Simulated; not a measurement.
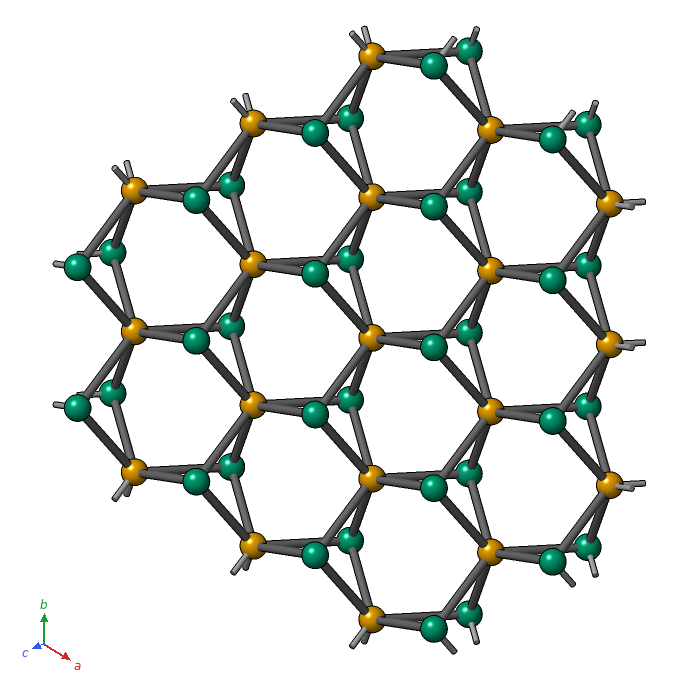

The picture shows a finite piece of the underlying net of a crystal structure, nodes on the atoms' positions. Nodes are coloured by topological kind. One layer is drawn. Short stubs are edges that leave the cut-out.

### Describe the net.

A binodal (3,6)-connected, two-periodic (layers) net. It is the net of the trigonal-prismatic layers of 2H-MoS2.

### Give point symbol and coordination sequence of each kind of node.

3-connected node: 4^3, sequence 3, 13, 9, 24, 15, 36; 6-connected node: 4^3.6^12, sequence 6, 6, 18, 12, 30, 18.

Where the net comes from. The compound is WS₂ (space group R3m, No. 160), taken as the end point of a relaxation with DFT PBE+D3(BJ), scalar-relativistic, plane waves, PAW. Bonds are taken as S–W below 2.7 Å. The graph is simplified in the usual way: terminal and isolated atoms are pruned, two-connected atoms become edges. S is a 3-connected node; W is a 6-connected node, in the ratio 2:1.

A run of the PBE+D3(BJ) cell relaxation behind this (3 atoms in its input) took 29 s of wall time on one thread of AMD EPYC 9R45 (Zen 5). Command: `dft run input.yaml --threads 1 --pin off --max-ram 2560MiB --backend cpu --events-out ev --progress --plain --runs-dir out`. The host was shared, and the program was a development build.
